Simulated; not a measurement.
```
CELL_PARAMETERS angstrom
3.79997 0.00026 -0.00055
0.00078 10.63782 0.00045
-0.00186 0.00051 12.57255
ATOMIC_POSITIONS crystal
Si 0.00033 0.74289 0.94500
Si 0.50033 0.24289 0.94500
Si 0.00046 0.25698 0.05500
Si 0.50046 0.75698 0.05500
Si 0.00013 0.74270 0.55501
Si 0.50013 0.24270 0.55501
Si 0.00000 0.25678 0.44500
Si 0.50000 0.75678 0.44500
Si 0.00011 0.07123 0.15721
Si 0.50011 0.57123 0.15721
Si 0.49946 0.42862 0.84274
Si 0.99946 0.92862 0.84274
Si 0.00002 0.07106 0.34276
Si 0.50002 0.57106 0.34276
Si 0.00075 0.92844 0.65721
Si 0.50075 0.42844 0.65721
Si 0.49945 0.02880 0.90923
Si 0.99945 0.52880 0.90923
Si 0.00010 0.47108 0.09069
Si 0.50010 0.97108 0.09069
Si 0.00068 0.52859 0.59069
Si 0.50068 0.02859 0.59069
Si 0.00010 0.47089 0.40926
Si 0.50010 0.97089 0.40926
```

Space group Cmcm; a structure from a database of computed crystals, not necessarily the ambient phase; changed on purpose from its base cell (all atoms moved at random, sigma 0.1 A a component, cell strained at random, sigma 0.01; relaxed back).

These are results of DFT LDA, scalar-relativistic, plane waves, PAW, not measurements.

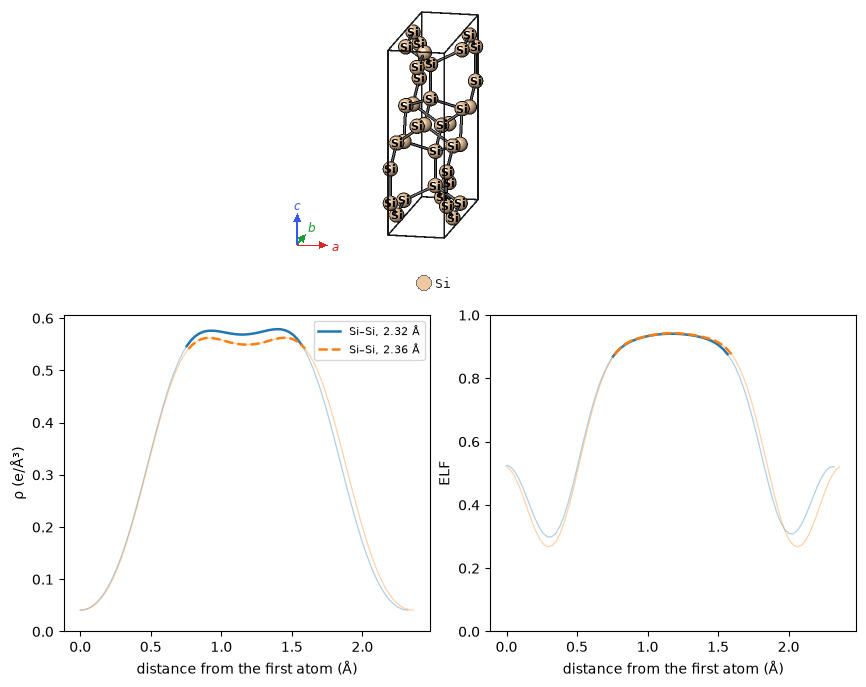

Si. Valence pseudo-density and ELF along straight lines between neighbouring atoms. Thin, pale parts lie inside the atomic spheres. The structure is drawn too.

The density is the valence pseudo-density of a PAW calculation; it isn't the true density close to the nuclei.

What kind of bonding do the profiles show?

Answer. Si–Si (2.32 Å): the density is about 0.57 e/Å³ at the midpoint; the ELF peaks at about 0.95 between the atoms; a covalent bond.
Si–Si (2.36 Å): the density is about 0.55 e/Å³ at the midpoint; the ELF peaks at about 0.95 between the atoms, as expected for localised, covalent bonding.

Timing: the LDA cell relaxation behind this (12 atoms in its input) took 5.6 min (wall time) on 2 threads of Intel Xeon at 2.5 GHz (Skylake/Cascade Lake), with a peak memory of 0.8 GiB. Launch command: `dft run input.yaml --threads 2 --pin off --max-ram 5120MiB --backend cpu --events-out ev --progress --plain --runs-dir out`. The host was shared, and the program was a development build.
